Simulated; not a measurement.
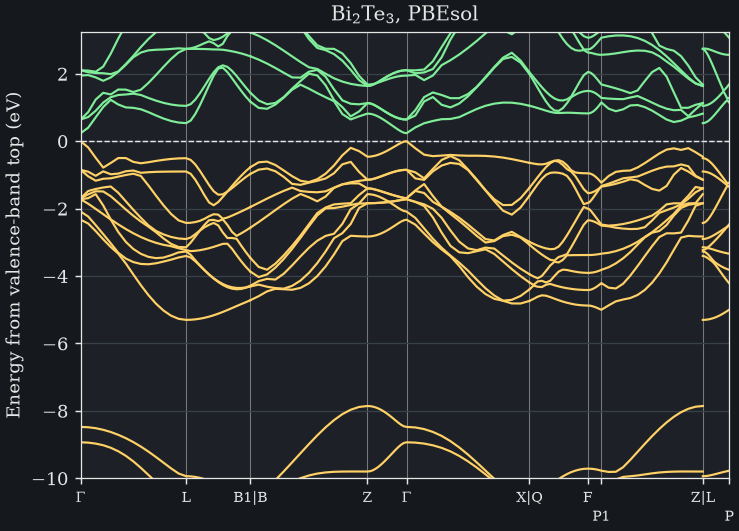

Band structure. Energies are counted from the top of the valence band.

### Which Bravais lattice do the labels of the path belong to?

A rhombohedral lattice: the path Γ–L–B1|B–Z–Γ–X|Q–F–P1–Z|L–P runs through the special points of its Brillouin zone.

Structure: Bi2Te3, space group R-3m (No. 166), 5 atoms in the primitive cell; a = 4.386 Å, c = 30.497 Å (hexagonal axes).

Computed with an electronic-structure code: PBEsol, built-in PAW, no spin polarisation, no spin-orbit coupling, 7×7×7 k mesh, 420 eV cutoff, Fermi-Dirac smearing of 0.05 eV.

### Is there a gap? Give its size, its kind and where the band edges lie.

The material is gapped. The gap along this path is 0.24 eV and direct: both edges lie at Γ.

### What are the direct gaps at P1, Γ and Z?

The direct gaps are 2.38 eV at P1, 0.24 eV at Γ and 1.28 eV at Z.

### How much do the top valence band and the lowest conduction band disperse along the path?

The top valence band spans 1.6 eV and the lowest conduction band 1.9 eV.

Spin-orbit coupling is left out, which matters for Bi and Te and can close so small a gap. The PAW data sets were made with another functional. With spin-orbit coupling the bands at Γ invert, which makes this a topological insulator. In reduced coordinates of the cell that was run, L is (0.5, 0, 0), B1 is (0.5, 0.177, −0.177), B is (0.823, 0.5, 0.177), Z is (0.5, 0.5, 0.5), X is (0.339, 0, −0.339), Q is (0.661, 0.339, 0), F is (0.5, 0.5, 0), P1 is (0.661, 0.661, 0.177) and P is (0.823, 0.339, 0.339).

Cost: a run of the PBEsol band structure behind this (5 atoms in its input) took 54 s of wall time on one thread of Intel Xeon at 2.3 GHz, with a peak memory of 0.77 GiB. The command was `dft run input.yaml --threads 1 --pin off --max-ram 3584MiB --backend cpu --events-out ev --progress --plain --runs-dir out`. The host was shared with other jobs. The program was a development build.
